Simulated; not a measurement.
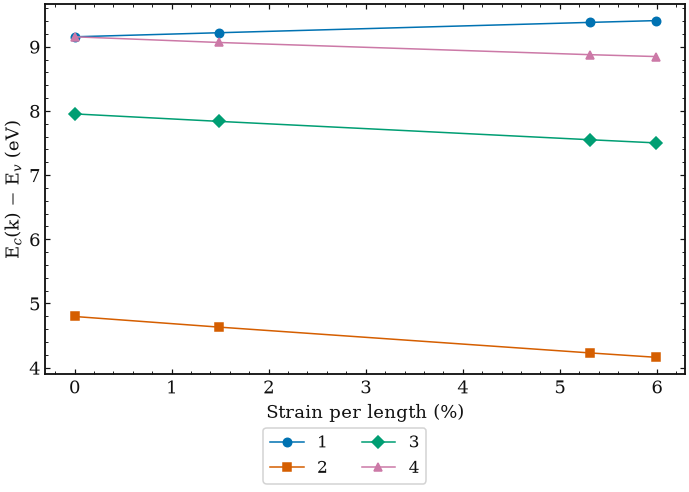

Lowest conduction level at each named k point, counted from the valence-band top at Γ. The curves are numbered.

System: rocksalt MgO, space group Fm-3m (No. 225), 2 atoms in the primitive cell, relaxed with r2SCAN; unstrained, cubic a = 4.204 Å. The cell is strained along y with the other two lengths held; symmetry fixes the atoms. Points keep the names of the unstrained cell; those that the strain makes unlike carry their directions on the cubic axes x, y, z. Level of theory: PBE, built-in PAW set, no spin polarisation, no spin-orbit coupling, 10×10×10 k mesh, 420 eV cutoff, Fermi-Dirac smearing of 0.02 eV.

Which curve belongs to which k point: L, X [010], X [100]/[001] and Γ?

Answer. 1 is X [010]; 2 is Γ; 3 is L; 4 is X [100]/[001]. Γ falls by 0.64 eV, L falls by 0.45 eV, X [100]/[001] falls by 0.30 eV and X [010] rises by 0.26 eV.

Which of these conduction levels is lowest, and does that change?

Answer. The lowest is the one at Γ, over the whole range, so among these points the gap stays direct.

The strain splits the threefold valence top at Γ, and levels count from its highest part. LDA, GGA and most meta-GGA functionals understate gaps. The usual form of MgO is rocksalt.

Timing: 4 timed runs behind this (PBE single point; inputs of 2 atoms) took 0.46 to 0.67 s of wall time each, on 4 threads of Arm Neoverse V1 or Intel Xeon 6975P-C (Granite Rapids). Launch command: `dft run input.yaml --threads 4 --pin off --max-ram 5529MiB --backend cpu --events-out ev --progress --plain --runs-dir out`. The hosts were shared, so the times are rough. The program was a development build.
